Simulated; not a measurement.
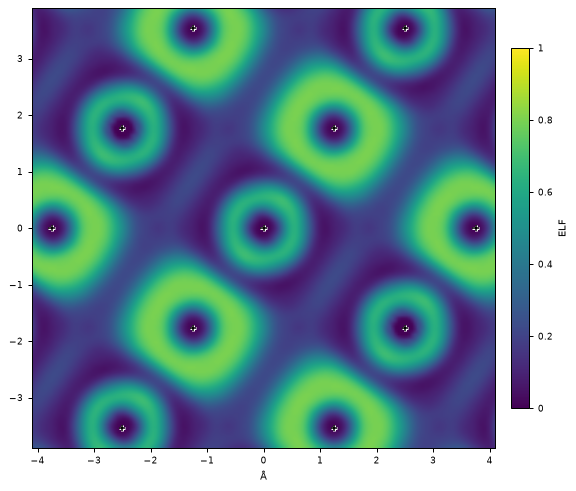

The ELF on a plane through atoms (crosses mark nuclei in the plane).

Method: DFT PBE, scalar-relativistic, plane waves, PAW.

Candidates:
A. Ti₁₅GeC₁₆ (cell with a defect), a = 7.50 Å, b = 7.50 Å, c = 7.50 Å, α = 109.47°, β = 109.47°, γ = 109.47°. Computed without spin polarisation.
B. TiC, a = 7.50 Å, b = 7.50 Å, c = 7.50 Å, α = 109.47°, β = 109.47°, γ = 109.47°. Space group Fm-3m; a structure from a database of computed crystals, not necessarily the ambient phase; computed without spin polarisation.

Question: Which candidate gave the map?

Answer: Candidate B: TiC on the (100) plane of the calculation cell, which holds Ti and C. Ti–C (2.17 Å): the ELF peaks at about 0.80 in the valence shell of C, 0.7 Å from its nucleus, and is about 0.30 at the midpoint.

Wall times with 32 atoms in the input: PBE single point, 3.8 s; PBE relaxation, 7.7 s. They ran on 4 threads of Intel Xeon 6975P-C (Granite Rapids). Each time covers all that its run computed. The hosts were shared, and the program was a development build.
